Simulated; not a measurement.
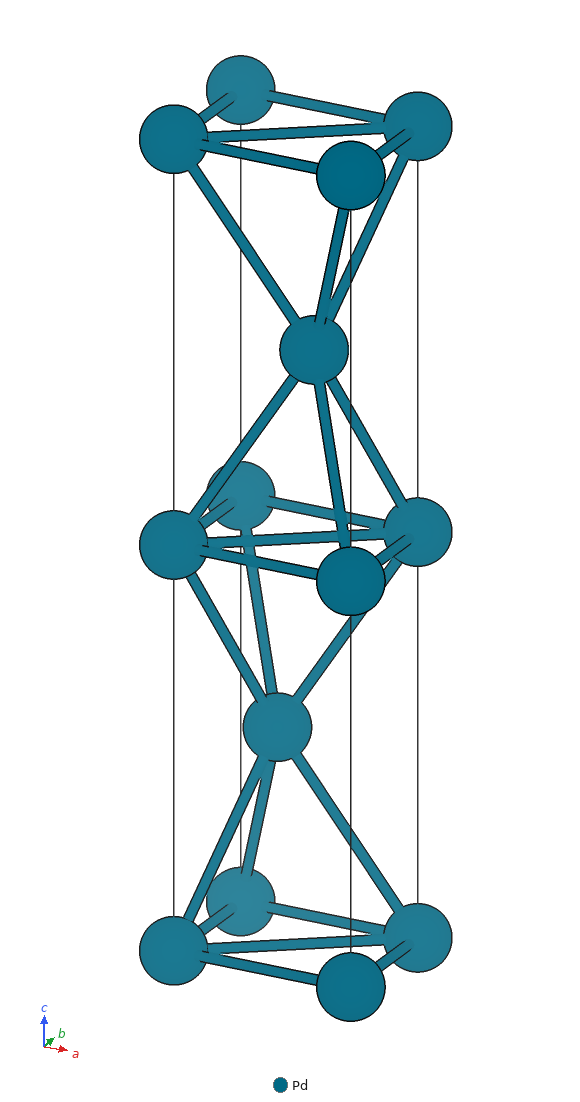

The crystal in a ball-and-stick representation, seen slightly off an axis. The conventional unit cell is outlined; an atom on or near a face, edge or corner is repeated at each equivalent position.

Lattice parameters: a = 2.758 Å, b = 2.758 Å, c = 9.066 Å, α = 90.00°, β = 90.00°, γ = 120.00°.

Bonds shown: Pd–Pd up to 3.09 Å (cut-off distances).

How many atoms belong to the cell?

Answer. 4 (palladium), counting shared atoms by their share.

Space group?

Answer. P6_3/mmc (No. 194), with Pd on 2a and Pd on 2c.

What structure family is shown?

Answer. Double hexagonal close-packed (α-La type).

How do the bonded atoms link up through the crystal?

Answer. The bonds build a three-dimensional framework.

Source of the structure: a structure listed in the Materials Project, with elements exchanged, so it need not be a known form of the compound. The geometry comes from a coarse first relaxation with the program, DFT r2SCAN, scalar-relativistic, plane waves, PAW.

Timing: the r2SCAN cell relaxation behind this (4 atoms in its input) took 2.6 min of wall time on one thread of Intel Xeon at 2.5 GHz (Skylake/Cascade Lake), with a peak memory of 0.63 GiB. The host was shared, so the time is rough. The program was a development build.
